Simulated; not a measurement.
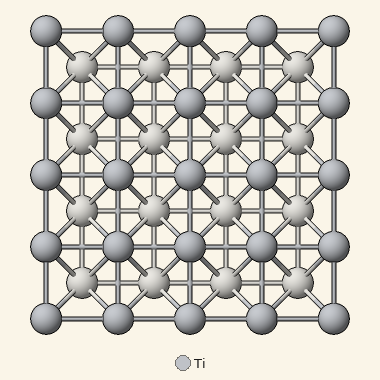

The system is Br on a Ti(100) slab cut from the Fm-3m phase, its upper half relaxed before the scan (12 atoms of substrate and one adsorbate in a 2 × 2 cell); the picture shows it without the atoms that are moved over the map. Br is moved over the surface cell at a fixed height above a rigid substrate; the origin of the map has the adsorbate above Ti9; the height is held at 2.20 Å. Places are given modulo a cell vector. The map is drawn in real space over the plane of the surface. The scan uses a 6 × 6 grid; 10 points were computed and 26 follow by symmetry. Places are given in fractions of the 1 × 1 surface cell. Energies are in eV, from the lowest grid point. The runs have no spin polarisation, so an open-shell adsorbate far from the surface lies too high. At a fixed height the lowest place need not be the adsorption site. Theory: DFT PBE+D3(BJ), scalar-relativistic, plane waves, PAW. Settings: cutoff 420 eV, k-mesh 5×5×1, gaussian smearing 0.1 eV, no spin polarisation.

Range: position of Br13 along the first surface vector from 0.000 to 0.833; position of Br13 along the second surface vector from 0.000 to 0.833.

> What will the energy surface look like?

The lowest grid point is at a fourfold hollow over a second-layer Ti atom, (3/6, 3/6) of the cell vectors. It is the only kind of minimum in the scanned range. The highest grid point, the top site over a surface Ti atom, (0/6, 0/6) of the cell vectors, lies 0.98 eV above the lowest. On the interpolated surface the easiest way out of the lowest well to its copy in the next cell or period passes a barrier of about 0.24 eV. At the lowest point the adsorbate has 4 Ti at 2.99 Å as nearest neighbours, at the highest 1 Ti at 2.20 Å.

| second ↓, first → | 0/6 | 1/6 | 2/6 | 3/6 | 4/6 | 5/6 |
| --- | --- | --- | --- | --- | --- | --- |
| 5/6 | 0.78 | 0.62 | 0.32 | 0.18 | 0.32 | 0.62 |
| 4/6 | 0.41 | 0.32 | 0.15 | 0.06 | 0.15 | 0.32 |
| 3/6 | 0.24 | 0.18 | 0.06 | 0.00 | 0.06 | 0.18 |
| 2/6 | 0.41 | 0.32 | 0.15 | 0.06 | 0.15 | 0.32 |
| 1/6 | 0.78 | 0.62 | 0.32 | 0.18 | 0.32 | 0.62 |
| 0/6 | 0.98 | 0.78 | 0.41 | 0.24 | 0.41 | 0.78 |

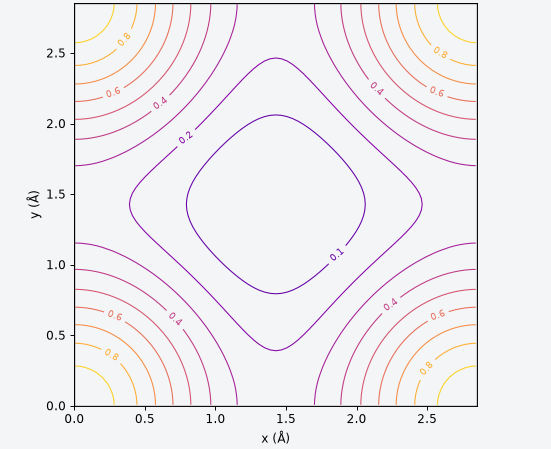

Drawn: contour lines labelled in eV, the outline of one cell of the plane. Between grid points the surface is interpolated.

Each point was launched as `dft run input.yaml --threads 2 --pin off --max-ram 6144MiB --backend cpu --events-out ev --progress --plain --runs-dir out`. Time for the 10 points that were run: 15 min on 2 threads of Intel(R) Xeon(R) Processor @ 2.50GHz (Skylake/Cascade Lake) (shared host).

PAW datasets: the set soft_1.
